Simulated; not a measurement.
Consider Na$_{3}$CrF$_{6}$.

Space group Fm-3m; the calculation finds a residual pressure of about −3 GPa at this fixed cell; spin-polarised. Net moment 3.0 μB in the 10-atom cell of the calculation; other magnetic orders weren't tried. The cell comes from a database of computed structures, not from a measurement.

```
Na Cr F
1.0
     8.20204    0.00000    0.00000
     0.00000    8.20204    0.00000
     0.00000    0.00000    8.20204
Na Cr F
12 4 24
Direct
  0.25000 0.25000 0.25000
  0.75000 0.75000 0.25000
  0.75000 0.25000 0.75000
  0.25000 0.75000 0.75000
  0.75000 0.25000 0.25000
  0.25000 0.75000 0.25000
  0.25000 0.25000 0.75000
  0.75000 0.75000 0.75000
  0.50000 0.00000 0.00000
  0.00000 0.50000 0.00000
  0.00000 0.00000 0.50000
  0.50000 0.50000 0.50000
  0.00000 0.00000 0.00000
  0.50000 0.50000 0.00000
  0.50000 0.00000 0.50000
  0.00000 0.50000 0.50000
  0.00000 0.00000 0.23375
  0.50000 0.50000 0.23375
  0.50000 0.00000 0.73375
  0.00000 0.50000 0.73375
  0.76625 0.00000 0.00000
  0.26625 0.50000 0.00000
  0.26625 0.00000 0.50000
  0.76625 0.50000 0.50000
  0.50000 0.00000 0.26625
  0.00000 0.50000 0.26625
  0.00000 0.00000 0.76625
  0.50000 0.50000 0.76625
  0.00000 0.23375 0.00000
  0.50000 0.73375 0.00000
  0.50000 0.23375 0.50000
  0.00000 0.73375 0.50000
  0.50000 0.26625 0.00000
  0.00000 0.76625 0.00000
  0.00000 0.26625 0.50000
  0.50000 0.76625 0.50000
  0.23375 0.00000 0.00000
  0.73375 0.50000 0.00000
  0.73375 0.00000 0.50000
  0.23375 0.50000 0.50000
```

Computed with DFT r2SCAN, scalar-relativistic, plane waves, PAW.

Question: Which states lie at the band edges, or at the Fermi level if it is a metal?

Answer: It is gapped, with a Kohn–Sham gap of 3.6 eV on the k-point mesh.
- The top of the valence band: Cr 3d (75 %) and F 2p (20 %) by Löwdin projection on a minimal orbital set; in space Cr about 70 %, F about 30 % and Na little.
- The bottom of the conduction band: Cr 3d (75 %) and F 2p (20 %) by Löwdin projection on a minimal orbital set; in space Cr about 70 %, F about 30 % and Na little.

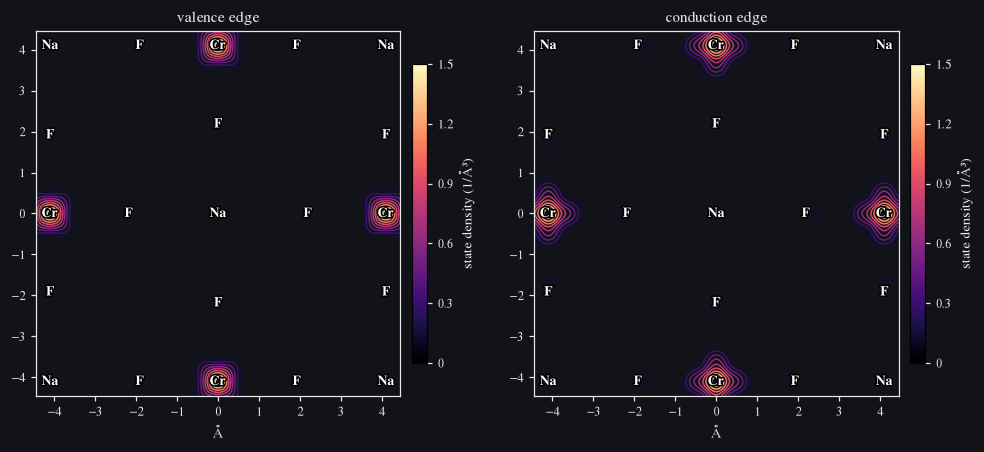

Computed densities of these states (windows −0.6 to 0.0 eV and +3.6 to +4.2 eV about the valence-band maximum) on the (100) plane of the conventional cell.

In a PAW calculation such maps are meaningful between the atoms, not at the nuclei.

Timing: of two timed runs behind this (inputs of 10 atoms), the shorter took 25 s of wall time and the longer 97 s, on 2 threads of Arm Neoverse N1. Launch command: `dft run input.yaml --threads 2 --pin off --max-ram 4096MiB --backend cpu --events-out ev --progress --plain --runs-dir out`. The hosts were shared with other jobs. The program was a development build.
